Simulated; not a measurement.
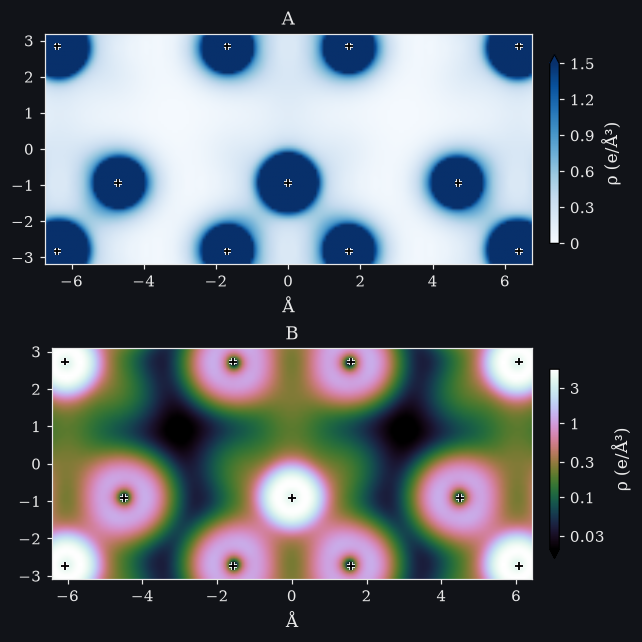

The valence electron density of 2 systems, each on a plane through atoms (crosses mark nuclei in the plane).

All numbers below come from an electronic-structure code, DFT PBE+D3(BJ), scalar-relativistic, plane waves, PAW.

System 1: WS2, the (110) plane of the conventional cell. Space group P6₃/mmc; a cell that goes back to a database of computed crystals (as listed there, or changed since), not necessarily the ambient phase.

```cif
data_structure
_symmetry_space_group_name_H-M 'P 1'
_symmetry_Int_Tables_number 1
_cell_length_a 3.1542
_cell_length_b 3.1542
_cell_length_c 12.1357
_cell_angle_alpha 90.000
_cell_angle_beta 90.000
_cell_angle_gamma 120.000
_cell_volume 104.56
loop_
_atom_site_label
_atom_site_type_symbol
_atom_site_fract_x
_atom_site_fract_y
_atom_site_fract_z
_atom_site_occupancy
W1 W 0.33333 0.66667 0.75000 1
W2 W 0.66667 0.33333 0.25000 1
S1 S 0.33333 0.66667 0.12025 1
S2 S 0.66667 0.33333 0.62025 1
S3 S 0.33333 0.66667 0.37975 1
S4 S 0.66667 0.33333 0.87975 1
```

System 2: WSe2, the (110) plane of the conventional cell. Space group P6₃/mmc; a cell that goes back to a database of computed crystals (as listed there, or changed since), not necessarily the ambient phase.

```
W Se
1.0
     3.27900    0.00000    0.00000
    -1.63950    2.83969    0.00000
     0.00000    0.00000   12.78701
W Se
2 4
Direct
  0.33333 0.66667 0.75000
  0.66667 0.33333 0.25000
  0.33333 0.66667 0.11829
  0.66667 0.33333 0.61829
  0.33333 0.66667 0.38171
  0.66667 0.33333 0.88171
```

Which map belongs to which system?

Panel A is system 2, WSe2: the plane holds W and Se. W–Se (2.53 Å): the density is about 0.55 e/Å³ at the midpoint. Panel B is system 1, WS2: the plane holds W and S. W–S (2.41 Å): ρ is about 0.63 e/Å³ halfway.

Cost: of two timed runs behind this (PBE+D3(BJ) cell relaxation; inputs of 6 atoms), the shorter took 29 s of wall time and the longer 62 s, on one thread of Arm Neoverse V2. Launch command: `dft run input.yaml --threads 1 --pin off --max-ram 2560MiB --backend cpu --events-out ev --progress --plain --runs-dir out`. The hosts were shared, so the times are rough. The program was a development build.
